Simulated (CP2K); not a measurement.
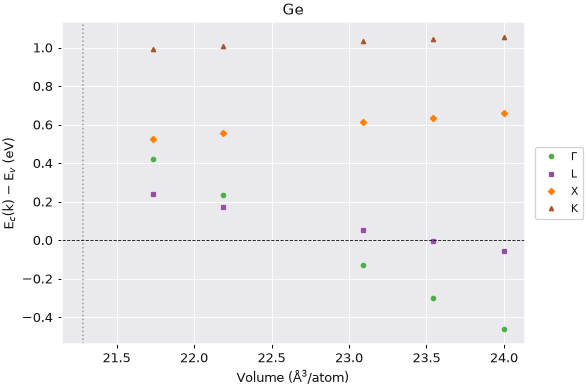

Lowest conduction level at each named k point, counted from the valence-band top at Γ. A negative value at Γ means that the s-like level, then filled, lies under the p-like triplet: the bands are inverted and there is no gap. One run is left out (dotted line).

System: diamond-type Ge, space group Fd-3m (No. 227), 2 atoms in the primitive cell. The cell is scaled uniformly. Computed with CP2K 2026.2: PBEsol, POTENTIAL_UZH Ge GTH-PBE-q4; TZVP-MOLOPT-PBE-GTH basis, no spin polarisation, no spin-orbit coupling, 8×8×8 k mesh, Fermi-Dirac smearing of 0.05 eV.

```
       volume  Γ (eV)  L (eV)  X (eV)  K (eV)
21.73 Å³/atom    0.42    0.24    0.53    0.99
22.19 Å³/atom    0.23    0.17    0.56    1.01
23.09 Å³/atom   −0.13    0.05    0.61    1.04
23.54 Å³/atom   −0.30    0.00    0.64    1.05
24.00 Å³/atom   −0.46   −0.06    0.66    1.06
```

Fill in the row for 21.28 Å³/atom.

Fits through the other points against the logarithm of the volume give 0.61 eV at Γ, 0.30 eV at L, 0.50 eV at X and 0.98 eV at K (straight lines). The run itself gives 0.62, 0.31, 0.49 and 0.97 eV, within 0.01 eV of the estimates.

The potentials were made for another functional. The basis of atomic orbitals isn't converged, which shifts gaps and empty levels. Spin-orbit coupling is left out, which matters for Ge. LDA, GGA and most meta-GGA functionals understate gaps. Measured Ge has an indirect gap, with the conduction bottom at L. Measured Ge has a positive gap at its own volume; this functional understates it.

Run times: 6 timed runs behind this (PBEsol single point; inputs of 2 atoms) took 13 to 15 s of wall time each (median 14 s), on one thread of Arm Neoverse V1. Launch command: `OMP_NUM_THREADS=1 cp2k.psmp -i ge_eos.inp -o ge_eos.out`. The hosts were shared, so the times are rough.
